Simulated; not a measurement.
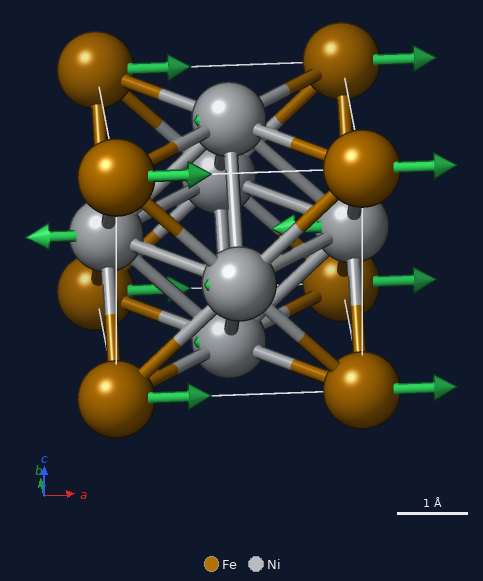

One vibrational mode of a crystal of FeNi₃ at the zone centre. The green arrows give the relative displacements of the atoms. A ball-and-stick model of the cell of the calculation, seen from a free direction.

Theory: DFT PBE, scalar-relativistic, plane waves, PAW.

Input file:
```yaml
crystal:
  lattice:
    - [3.5446221874, 0.0, 0.0]
    - [0.0, 3.5446221874, 0.0]
    - [0.0, 0.0, 3.5446221874]
  atoms:
    - { symbol: Fe, position: [0.0, 0.0, 0.0], spin: -3.2 }
    - { symbol: Ni, position: [0.0, 0.5, 0.5], spin: -0.76 }
    - { symbol: Ni, position: [0.5, 0.0, 0.5], spin: -0.76 }
    - { symbol: Ni, position: [0.5, 0.5, 0.0], spin: -0.76 }
basis:
  ecutwfc: 420
kpoints:
  mp_grid: { grid: [14, 14, 14] }
hamiltonian:
  xc: pbe
scf:
  occupations: { method: gaussian, width: 0.2 }
output:
  eigenvalues: true
  populations: true
magnetization:
  spin_polarized: true
phonons:
  method: dfpt
  eigenvectors: true
```

Launched with:
```bash
dft run input.yaml --threads 1 --pin off --max-ram 2560MiB --backend cpu --events-out ev --progress --plain --runs-dir out
```

The frequencies depend somewhat on the k-mesh and the smearing.

> Describe the mode and give its frequency.

This is the T₁u mode (triply degenerate; one member of the set is drawn) at 203 cm⁻¹, optical level 2 of 3, counted from below, infrared-active by symmetry. All motion is along a; the kinetic energy is shared as Fe 60 %, Ni 40 %. In this calculation the crystal has no gap, so free carriers would screen its infrared response.

Time and hardware: the PBE phonon run behind this took 24 min of wall time on one thread of Arm Neoverse V2, with a peak memory of 2.4 GiB. The host was shared, so the time is rough. The program was a development build.
